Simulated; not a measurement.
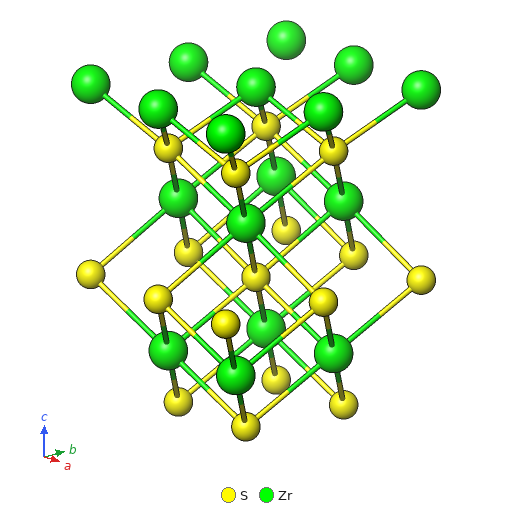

System: Br on a slab of content ZrS. The picture shows the clean slab (repeated in the plane, vacuum cut away).

Starting cell:
```xyz
24
Lattice="7.3942 0.0000 0.0000 -3.6971 6.4036 0.0000 0.0000 0.0000 24.5467" Properties=species:S:1:pos:R:3 pbc="T T T"
S     0.0000    2.1345    8.5000
S    -1.8486    5.3363    8.5000
S     3.6971    2.1345    8.5000
S     1.8485    5.3363    8.5000
Zr    1.8485    1.0673   10.0094
Zr    0.0000    4.2691   10.0094
Zr    5.5457    1.0673   10.0094
Zr    3.6971    4.2691   10.0094
S     1.8485    3.2018   11.5188
S     3.6971    0.0000   11.5188
S    -1.8485    3.2018   11.5188
S     0.0000    0.0000   11.5188
Zr    3.6971    2.1345   13.0927
Zr    1.8485    5.3363   13.0927
Zr    0.0000    2.1345   13.0927
Zr   -1.8486    5.3363   13.0927
S     3.6971    4.2691   14.5726
S     5.5457    1.0673   14.5726
S     0.0000    4.2691   14.5726
S     1.8485    1.0673   14.5726
Zr   -1.8485    3.2018   15.8086
Zr    0.0000    0.0000   15.8086
Zr    1.8485    3.2018   15.8086
Zr    3.6971    0.0000   15.8086
```

Input of one of the runs behind the figure:
```
crystal:
  lattice:
    - [7.3942441816, 0.0, 0.0]
    - [-3.6971220908, 6.4036033031, 0.0]
    - [0.0, 0.0, 26.546718866]
  atoms:
    - { symbol: S, position: [0.1666666667, 0.3333333333, 0.3201902293] }
    - { symbol: S, position: [0.1666666667, 0.8333333333, 0.3201902293] }
    - { symbol: S, position: [0.6666666667, 0.3333333333, 0.3201902293] }
    - { symbol: S, position: [0.6666666667, 0.8333333333, 0.3201902293] }
    - { symbol: Zr, position: [0.3333333333, 0.1666666667, 0.377046362] }
    - { symbol: Zr, position: [0.3333333333, 0.6666666667, 0.377046362] }
    - { symbol: Zr, position: [0.8333333333, 0.1666666667, 0.377046362] }
    - { symbol: Zr, position: [0.8333333333, 0.6666666667, 0.377046362] }
    - { symbol: S, position: [0.5, 0.5, 0.4339024948] }
    - { symbol: S, position: [0.5, 0.0, 0.4339024948] }
    - { symbol: S, position: [0.0, 0.5, 0.4339024948] }
    - { symbol: S, position: [0.0, 0.0, 0.4339024948] }
    - { symbol: Zr, position: [0.6666666667, 0.3333333333, 0.4931955332] }
    - { symbol: Zr, position: [0.6666666667, 0.8333333333, 0.4931955332] }
    - { symbol: Zr, position: [0.1666666667, 0.3333333333, 0.4931955332] }
    - { symbol: Zr, position: [0.1666666667, 0.8333333333, 0.4931955332] }
    - { symbol: S, position: [0.8333333333, 0.6666666667, 0.548941916] }
    - { symbol: S, position: [0.8333333333, 0.1666666667, 0.548941916] }
    - { symbol: S, position: [0.3333333333, 0.6666666667, 0.548941916] }
    - { symbol: S, position: [0.3333333333, 0.1666666667, 0.548941916] }
    - { symbol: Zr, position: [0.0, 0.5, 0.5955030663] }
    - { symbol: Zr, position: [0.0, 0.0, 0.5955030663] }
    - { symbol: Zr, position: [0.5, 0.5, 0.5955030663] }
    - { symbol: Zr, position: [0.5, 0.0, 0.5955030663] }
    - { symbol: Br, position: [0.0, 0.5, 0.7070046049] }
basis:
  ecutwfc: 420
kpoints:
  mp_grid: { grid: [6, 6, 1] }
hamiltonian:
  xc: pbe
scf:
  occupations: { method: gaussian, width: 0.1 }
output:
  forces: true
  eigenvalues: true
relax:
  adjacent_minimum: "off"
  f_tol: 0.03
  max_steps: 70
  constraints: [{ sites: [0, 1, 2, 3, 4, 5, 6, 7, 8, 9, 10, 11] }]
efield:
  axis: 3
  dipole_correction: true
  ramp_width: 0.04
```

Launched with:
```bash
dft run input.yaml --threads 4 --pin off --max-ram 10240MiB --backend cpu --events-out ev --progress --plain --runs-dir out
```

Method: adsorption at several starting sites on a slab cut from the named crystal, one adsorbate a surface cell, the lower planes held, the adsorption energy counts from the clean slab and the free, spin-polarised adsorbate, negative where bound, plane waves with PAW datasets, Γ-centred k mesh. Level: PBE, no spin polarisation.

crystal formula ZrS; crystal space group number 225; Miller index h 1; Miller index k 1; Miller index l 1; top plane Zr; bottom plane S; planes 6; surface cell (2, 2); slab thickness as cut 7.55 Å; vacuum 17 Å; surface area 47.35 Å²; wave cutoff 420 eV; k mesh 6×6×1; occupations Gaussian; smearing width 0.1 eV; boundary dipole corrected; adsorbate Br.

Sites are named by a rule of distances and placed in fractions of the cell vectors a and b; the slab's top layers relax too; key: 1 = top site at (0.00, 0.50); 2 = hollow site at (0.67, 0.83).

Describe the result: the adsorption energy of each starting site.

Among these starts the lowest is no. 2, at −4.961 eV; no. 1 is 0.864 eV higher. The height over highest slab atom, in Å, is 2.533 for no. 1 and 1.819 for no. 2. The dipole change, in e Å, is −0.068 for no. 1 and 0.028 for no. 2.

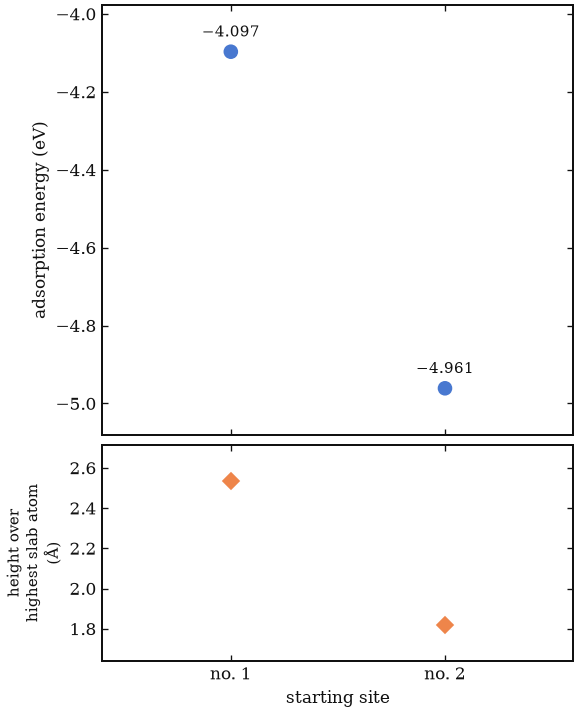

Limits of the calculation: no spin polarisation, a magnetic state may lie lower.

Time and hardware: 3 timed runs behind this (PBE relaxation; inputs of 24 to 25 atoms) took 3.9 to 6.3 min of wall time each, on 4 threads of Intel Xeon Platinum 8259CL (Skylake/Cascade Lake). The hosts were shared, so the times are rough. The program was a development build.
